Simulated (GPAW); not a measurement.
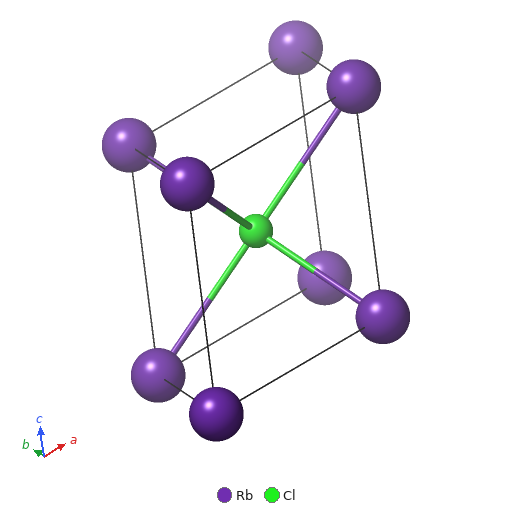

System: RbCl, space group Fm-3m (No. 225). The picture shows the cell.

The given structure:
```xyz
2
Lattice="0.0000 3.2702 3.2702 3.2702 0.0000 3.2702 3.2702 3.2702 0.0000" Properties=species:S:1:pos:R:3 pbc="T T T"
Rb    0.0000    0.0000    0.0000
Cl    3.2702    3.2702    3.2702
```

Method: PAW DFT in plane waves, on a grid or in atomic orbitals, no spin polarisation; elastic constants in Voigt order on the axes of the given cell (GPAW 26.7.0). Level: PBEsol.

k mesh 7×7×7; occupations Fermi–Dirac; smearing width 0.05 eV; potentials PAW data sets made by gpaw setup for the functional; wave cutoff 600 eV; read at relaxed cell; program settings basis pw, grid held yes.

The cell shown is the relaxed one, at which the result was read.

What does the calculation give for the Young's modulus as a function of direction in the xy, xz and yz planes?

Over all directions E runs from 13.6 to 38.4 GPa, a ratio of 2.8, a strong anisotropy. E is 38.4 GPa along x, y and z alike, and 13.6 GPa along the body diagonal x + y + z. The Hill averages are K = 16.8 GPa and G = 8.5 GPa; K/G = 1.98.

Stiffness matrix C (GPa), Voigt order:
```json
{"": "xx", "xx": "39.7", "yy": "5.4", "zz": "5.4", "yz": "0.0", "xz": "0.0", "xy": "0.0"}
{"": "yy", "xx": "5.4", "yy": "39.7", "zz": "5.4", "yz": "0.0", "xz": "0.0", "xy": "0.0"}
{"": "zz", "xx": "5.4", "yy": "5.4", "zz": "39.7", "yz": "0.0", "xz": "0.0", "xy": "0.0"}
{"": "yz", "xx": "0.0", "yy": "0.0", "zz": "0.0", "yz": "5.0", "xz": "0.0", "xy": "0.0"}
{"": "xz", "xx": "0.0", "yy": "0.0", "zz": "0.0", "yz": "0.0", "xz": "5.0", "xy": "0.0"}
{"": "xy", "xx": "0.0", "yy": "0.0", "zz": "0.0", "yz": "0.0", "xz": "0.0", "xy": "5.0"}
```

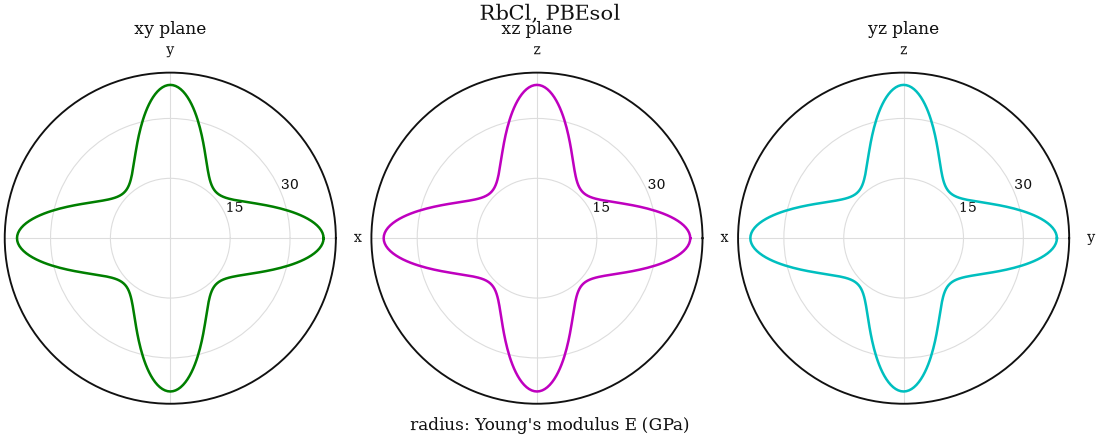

Run time: the PBEsol elastic-constant run behind this (2 atoms in its input) took 3 min of wall time on one thread of Arm Neoverse V2. The host was shared with other jobs, which can slow a run.
